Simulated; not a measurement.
# GaN: single-point calculation (part 2 of 2)

The same run, continued: GaN (slab, 20 atoms in the cell); DFT PBE, scalar-relativistic, plane waves, PAW, no spin polarisation; cutoff 420 eV, 7×6×1 k-mesh, Gaussian smearing of 0.1 eV. The structure derives from an entry of the Crystallography Open Database. It belongs to a series of runs on one base structure; here: the substrate alone at its places in the stack.

Geometry of the input (Å; fractional positions):
```
5.2430  0.0000  0.0000
0.0000  5.5745  0.0000
0.0000  0.0000  28.9001
Ga 0.9884  0.8684  0.2707
Ga 0.4887  0.1321  0.2706
N  0.3367  0.8312  0.2626
N  0.8368  0.1694  0.2623
Ga 0.9629  0.3364  0.3166
Ga 0.4628  0.6642  0.3169
N  0.3390  0.3339  0.3184
N  0.8390  0.6665  0.3185
Ga 0.9644  0.8352  0.3752
Ga 0.4642  0.1648  0.3751
N  0.3410  0.8312  0.3742
N  0.8409  0.1688  0.3737
Ga 0.9630  0.3339  0.4296
Ga 0.4638  0.6646  0.4301
N  0.3379  0.3343  0.4305
N  0.8383  0.6659  0.4306
Ga 0.9651  0.8355  0.4863
Ga 0.4637  0.1600  0.4850
N  0.3318  0.8362  0.4833
N  0.8310  0.1608  0.4827
```

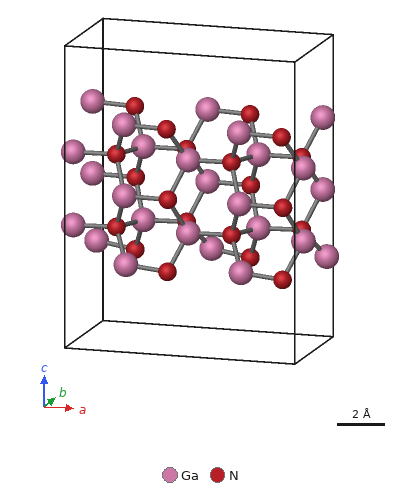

**Figure 1.** The structure (ball-and-stick view of the 2 × 1 repeat of the cell, with the vacuum cut short, seen slightly off an axis). An atom can appear more than once, as a periodic image.

The program's output, continued:
```
  k-point 0: bands = ["-16.9894", "-16.6342", "-16.4028", "-16.3377", "-16.3023", "-16.2216", "-16.2096", "-16.1322", "-15.9779", "-15.9303", "-15.1187", "-15.1019", "-15.0772", "-15.0747", "-15.0716", "-15.0051", "-14.9964", "-14.9844", "-14.9807", "-14.9645", "-14.9471", "-14.9428", "-14.9329", "-14.9119", "-14.9051", "-14.8688", "-14.8552", "-14.8366", "-14.8275", "-14.7982", "-14.7861", "-14.7769", "-14.7434", "-14.7385", "-14.7277", "-14.7084", "-14.7070", "-14.6943", "-14.6571", "-14.6469", "-14.6299", "-14.6004", "-14.5908", "-14.5616", "-14.5538", "-14.5204", "-14.5040", "-14.4983", "-14.4957", "-14.4779", "-14.4595", "-14.3369", "-13.4236", "-13.2486", "-13.1695", "-12.9018", "-12.8137", "-12.7826", "-12.6743", "-12.4063", "-8.0455", "-7.4440", "-7.3174", "-6.6840", "-6.4840", "-6.4304", "-6.3745", "-6.0347", "-5.8212", "-5.2357", "-4.9938", "-4.8414", "-4.6172", "-4.4164", "-4.1937", "-3.9635", "-3.7744", "-3.7183", "-3.4530", "-3.2198", "-3.1264", "-2.9667", "-2.4810", "-2.1884", "-2.1494", "-2.0788", "-1.6216", "-1.6069", "-1.3757", "-1.2721", "-0.2704", "0.9380", "1.1226", "2.1360", "2.8287", "3.4691", "3.6754", "4.0853", "4.1698", "4.2006", "4.3891", "4.4820", "4.8924", "5.0015", "5.0611", "5.4466", "5.6093", "5.8098", "5.9691", "6.1097"]
  k-point 1: bands = ["-16.9375", "-16.6144", "-16.4149", "-16.3533", "-16.3015", "-16.2434", "-16.1946", "-16.1302", "-15.9773", "-15.9289", "-15.1183", "-15.0998", "-15.0769", "-15.0739", "-15.0658", "-14.9995", "-14.9938", "-14.9838", "-14.9790", "-14.9650", "-14.9475", "-14.9430", "-14.9309", "-14.9113", "-14.9002", "-14.8705", "-14.8457", "-14.8294", "-14.8210", "-14.8007", "-14.7868", "-14.7785", "-14.7452", "-14.7300", "-14.7283", "-14.7156", "-14.6983", "-14.6844", "-14.6569", "-14.6417", "-14.6255", "-14.6028", "-14.5918", "-14.5613", "-14.5487", "-14.5215", "-14.5084", "-14.4999", "-14.4929", "-14.4794", "-14.4570", "-14.3080", "-13.5710", "-13.3890", "-13.1630", "-13.1241", "-12.7687", "-12.6670", "-12.5744", "-12.4315", "-7.9592", "-7.3217", "-7.2514", "-6.8741", "-6.7360", "-6.3212", "-6.2170", "-5.8465", "-5.5082", "-5.4249", "-5.1351", "-5.0484", "-4.6776", "-4.5512", "-4.0622", "-3.8403", "-3.7256", "-3.4507", "-3.3419", "-3.2212", "-3.1145", "-2.8931", "-2.6227", "-2.5152", "-2.0775", "-1.9494", "-1.9163", "-1.5911", "-1.4028", "-1.3273", "0.1337", "0.9940", "1.2597", "2.2020", "2.8473", "3.5723", "3.8251", "4.1337", "4.2141", "4.3297", "4.3869", "4.5246", "4.8672", "4.9390", "5.0472", "5.1501", "5.3032", "5.6510", "5.7224", "6.0707"]
  k-point 2: bands = ["-16.8026", "-16.5691", "-16.4773", "-16.3861", "-16.2989", "-16.2628", "-16.1842", "-16.1269", "-15.9758", "-15.9262", "-15.1179", "-15.0958", "-15.0760", "-15.0694", "-15.0583", "-14.9909", "-14.9869", "-14.9845", "-14.9735", "-14.9637", "-14.9502", "-14.9443", "-14.9280", "-14.9094", "-14.8902", "-14.8707", "-14.8413", "-14.8160", "-14.8052", "-14.7927", "-14.7866", "-14.7778", "-14.7521", "-14.7336", "-14.7185", "-14.7049", "-14.6693", "-14.6590", "-14.6414", "-14.6368", "-14.6252", "-14.6027", "-14.5914", "-14.5615", "-14.5396", "-14.5244", "-14.5117", "-14.4993", "-14.4958", "-14.4820", "-14.4508", "-14.1870", "-14.0518", "-13.5567", "-13.3235", "-12.9994", "-12.7100", "-12.6775", "-12.5482", "-12.4676", "-7.7129", "-7.2155", "-7.1298", "-7.0631", "-6.9714", "-6.0563", "-5.9518", "-5.7970", "-5.5540", "-5.4416", "-5.2199", "-4.9626", "-4.7141", "-4.4490", "-4.2699", "-4.0150", "-3.6133", "-3.5253", "-3.2533", "-3.1731", "-2.8387", "-2.8011", "-2.7220", "-2.4234", "-2.3512", "-1.9679", "-1.8458", "-1.6260", "-1.4947", "-1.4169", "0.5901", "1.0180", "1.6690", "2.2666", "2.9917", "3.7956", "3.9958", "4.1121", "4.2950", "4.3970", "4.5395", "4.6573", "4.7011", "4.7976", "4.8815", "5.0466", "5.1983", "5.4266", "5.6361", "5.7974"]
  k-point 21: bands = ["-16.6112", "-16.4860", "-16.4294", "-16.3648", "-16.2493", "-16.2231", "-16.1878", "-16.1675", "-15.9346", "-15.8867", "-15.1390", "-15.1329", "-15.0682", "-15.0656", "-15.0575", "-15.0534", "-14.9826", "-14.9786", "-14.9690", "-14.9615", "-14.9256", "-14.9143", "-14.9009", "-14.8855", "-14.8662", "-14.8610", "-14.8278", "-14.8214", "-14.7984", "-14.7965", "-14.7853", "-14.7746", "-14.7663", "-14.7494", "-14.7217", "-14.7138", "-14.6786", "-14.6722", "-14.6703", "-14.6605", "-14.6081", "-14.6032", "-14.5586", "-14.5481", "-14.5342", "-14.5277", "-14.5009", "-14.4962", "-14.4918", "-14.4833", "-14.4343", "-14.1583", "-13.9724", "-13.6565", "-13.2909", "-13.1269", "-13.0666", "-12.9522", "-12.8969", "-12.8234", "-7.5291", "-7.3263", "-7.2544", "-7.1432", "-6.9324", "-6.6892", "-6.0514", "-5.7656", "-5.5848", "-4.7735", "-4.6434", "-4.4241", "-4.2901", "-3.9925", "-3.6437", "-3.5754", "-3.2551", "-3.1882", "-3.1173", "-3.0374", "-2.9533", "-2.8800", "-2.6465", "-2.6018", "-2.4687", "-2.3936", "-1.9195", "-1.8394", "-1.5635", "-1.4323", "0.7293", "0.8721", "2.1098", "2.1597", "3.3287", "3.5381", "3.8160", "3.8596", "3.9613", "4.2173", "4.4651", "4.6797", "4.7310", "4.9348", "5.0501", "5.3422", "5.4449", "5.4672", "6.0175", "6.0406"]
```

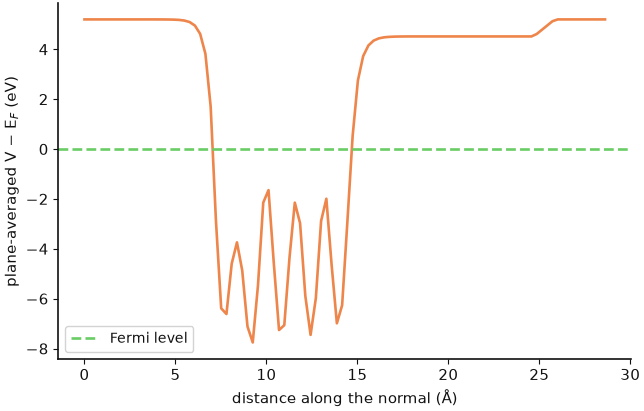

**Figure 2.** Plane average of the electrostatic potential energy of an electron across the cell, from the Fermi level. The vacuum level lies 4.52 eV above the Fermi level on the upper side and 5.20 eV on the lower.

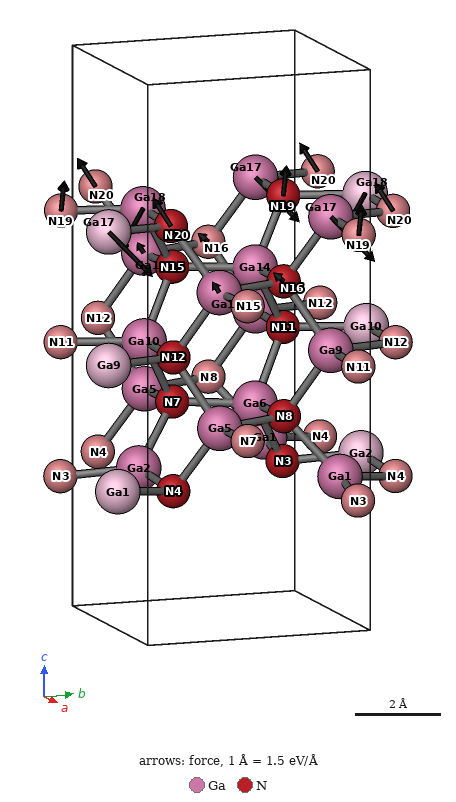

**Figure 3.** Forces on the atoms as black arrows (ball-and-stick view of the cell of the calculation, with the vacuum cut short, seen slightly off an axis; neighbours outside the cell are drawn fainter; atoms are numbered from 1 in the order of the input); the smallest are left out. The largest act on Ga17 (2.24 eV/Å); Ga18 (2.05 eV/Å); N20 (1.26 eV/Å); N19 (1.24 eV/Å). The geometry is not a stationary point of this energy.

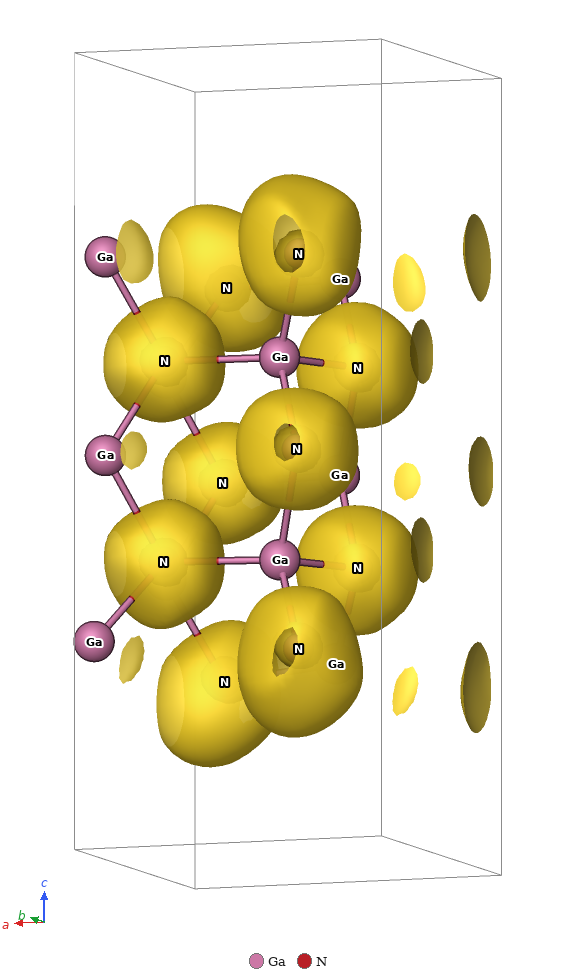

**Figure 4.** Isosurface of the ELF at 0.6 (yellow), seen at an oblique angle. Core shells and regions of very low density are left out. Sticks mark near contacts. Values along some short contacts: Ga–N (1.85 Å): the ELF is about 0.50 at the midpoint. Ga–N (1.92 Å): the ELF is about 0.50 at the midpoint. The fields are those of the smooth PAW valence density.

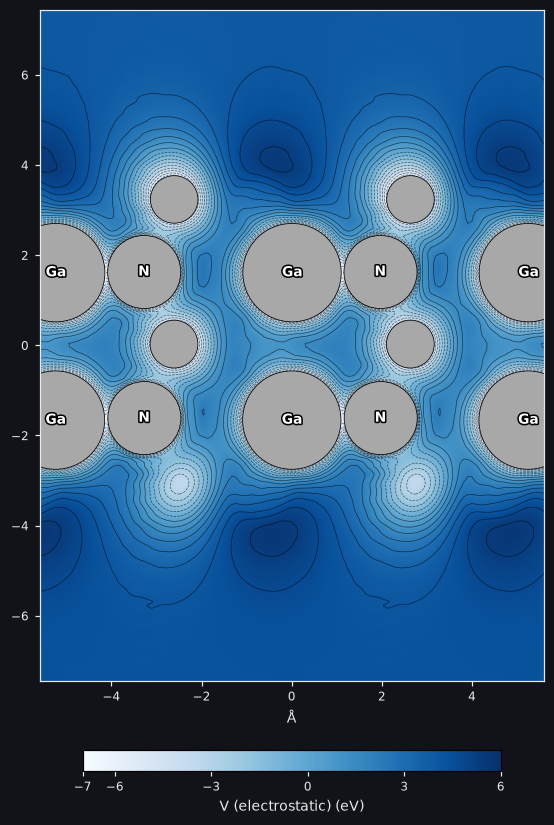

**Figure 5.** Electrostatic potential energy of an electron on the (010) plane of the calculation cell, a cut from vacuum to vacuum. Grey discs, where drawn, cover atomic cores. Atoms in the plane: Ga and N.

A run of the PBE single point behind this (20 atoms in its input) took 43 s of wall time on 8 threads of Intel Xeon at 2.7 GHz, with a peak memory of 4 GiB. The command was `dft run input.yaml --threads 8 --pin off --max-ram 20480MiB --backend cpu --events-out ev --progress --plain --runs-dir out`. The host was shared, and the program was a development build.
